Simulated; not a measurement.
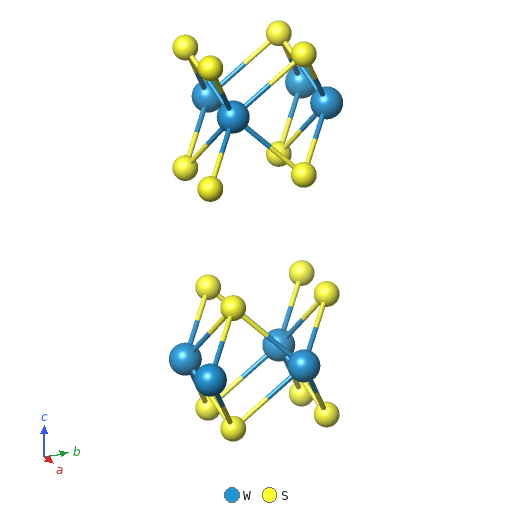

System: WS₂, space group P-3m1 (No. 164). The picture shows the slab (repeated in the plane, vacuum cut away).

Starting cell:
```cif
data_structure
_symmetry_space_group_name_H-M 'P 1'
_symmetry_Int_Tables_number 1
_cell_length_a 3.1832
_cell_length_b 3.1832
_cell_length_c 23.6688
_cell_angle_alpha 90.000
_cell_angle_beta 90.000
_cell_angle_gamma 120.000
_cell_volume 207.70
loop_
_atom_site_label
_atom_site_type_symbol
_atom_site_fract_x
_atom_site_fract_y
_atom_site_fract_z
_atom_site_occupancy
W1 W 0.66667 0.33333 0.36268 1
W2 W 0.33333 0.66667 0.63732 1
S1 S 0.66667 0.33333 0.70318 1
S2 S 0.33333 0.66667 0.42856 1
S3 S 0.66667 0.33333 0.57144 1
S4 S 0.33333 0.66667 0.29682 1
```

Method: all-electron LAPW DFT, no spin polarisation; energies at scaled volumes of the given cell, shape and fractions fixed, counted from the fit's minimum, third-order Birch-Murnaghan fit. Level: PBEsol.

k mesh 10×10×2; occupations Fermi–Dirac; smearing width 0.05 eV; potentials all electron LAPW, scalar relativistic; program settings basis error eV/atom 0.001.

Describe the result: the energy and pressure against volume. The volume takes the values 32.54, 33.23, 33.92, 34.62, 35.31, 36.00, 36.69 Å³/atom.

A third-order Birch–Murnaghan fit gives V0 = 34.01 Å³/atom, B0 = 87.1 GPa and B′ = 4.4. The energy is 18.63 meV/atom at volume 32.54 Å³/atom and 50.35 meV/atom at 36.69 Å³/atom; the lowest computed point is at volume 33.92 Å³/atom (0.05 meV/atom), in a single well. The pressure falls from 4.23 GPa at volume 32.54 Å³/atom to −5.61 GPa at 36.69 Å³/atom, and changes sign near 34.01 Å³/atom.

```csv
volume (Å³/atom),energy (meV/atom),pressure (GPa)
32.54,18.63,4.23
33.23,5.01,2.12
33.92,0.05,0.22
34.62,2.87,-1.49
35.31,12.67,-3.01
36.00,28.71,-4.38
36.69,50.35,-5.61
```

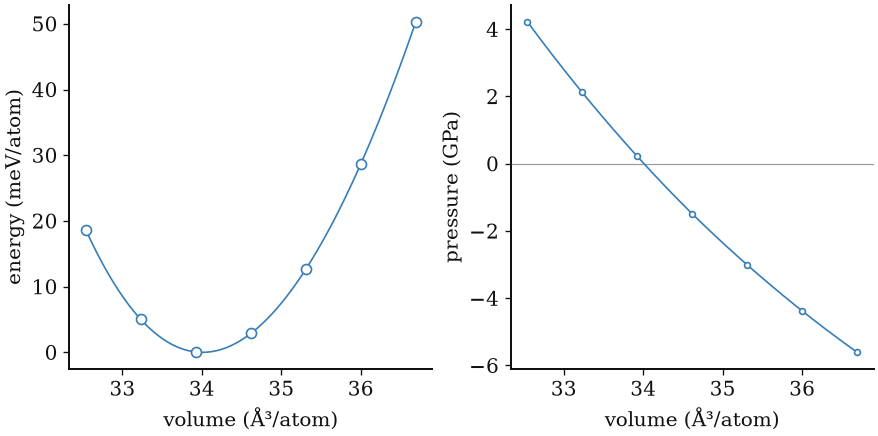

Limits of the calculation: the atomic fractions, and in a volume scan the shape, are frozen while scaling, which makes layered, chain and framework solids too stiff.

The PBEsol equation of state behind this (6 atoms in its input) needed 4.5 min on 4 threads of Intel Xeon Platinum 8259CL (Skylake/Cascade Lake). The host was shared, and the program was a development build.
